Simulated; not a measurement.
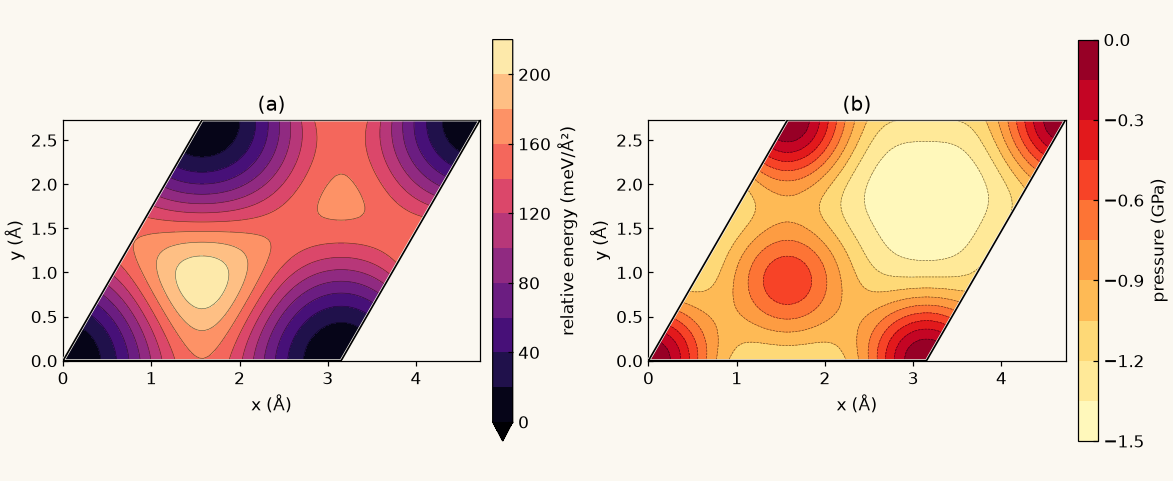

GaN (P6_3mc, No. 186; 8 atoms in the cell). Gamma surface: rigid slide across a plane, one fault a cell; the plane is (0 0 1) of the conventional cell, and the faces at the cut hold Ga and N. Places are given modulo a cell vector. The map is drawn in real space over the plane of the slide. Nothing is relaxed (rigid halves, spacing across the cut fixed). The grid has 6 × 6 points; 10 points were computed and 26 follow by symmetry. Energies are in meV/Å², from the lowest grid point. Theory: DFT LDA, scalar-relativistic, plane waves, PAW. Settings: cutoff 520 eV, k-mesh 10×10×3 in the order of the run's cell vectors, gaussian smearing 0.05 eV, no spin polarisation.

Panel (a) is the energy; panel (b) is the computed pressure, in GPa.

The picture shows filled contours, the outline of one cell of the plane. Between grid points the surface is interpolated.

### How does the pressure vary over the map, and what is it at the lowest grid point?

It runs from −1.48 GPa at (4/6, 4/6) of the cell vectors to 0.00 GPa at (0/6, 0/6) of the cell vectors. At the lowest grid point, (0/6, 0/6) of the cell vectors, it is 0.00 GPa.

```csv
"slide along a2 ↓, slide along a1 →",0/6,1/6,2/6,3/6,4/6,5/6
5/6,−0.55,−0.55,−1.16,−1.42,−1.42,−1.16
4/6,−1.15,−0.92,−1.15,−1.42,−1.48,−1.42
3/6,−1.20,−0.82,−0.82,−1.20,−1.42,−1.42
2/6,−1.15,−0.82,−0.49,−0.82,−1.15,−1.16
1/6,−0.55,−0.92,−0.82,−0.82,−0.92,−0.55
0/6,0.00,−0.55,−1.15,−1.20,−1.15,−0.55
```

PAW datasets: the set soft_1.

Cost: a run of the calculation behind this (8 atoms in its input) took 10 min of wall time on 2 threads of Arm Neoverse N1. The command was `dft run input.yaml --threads 2 --pin off --max-ram 4096MiB --backend cpu --events-out ev --progress --plain --runs-dir out`. The host was shared with other jobs. The program was a development build.
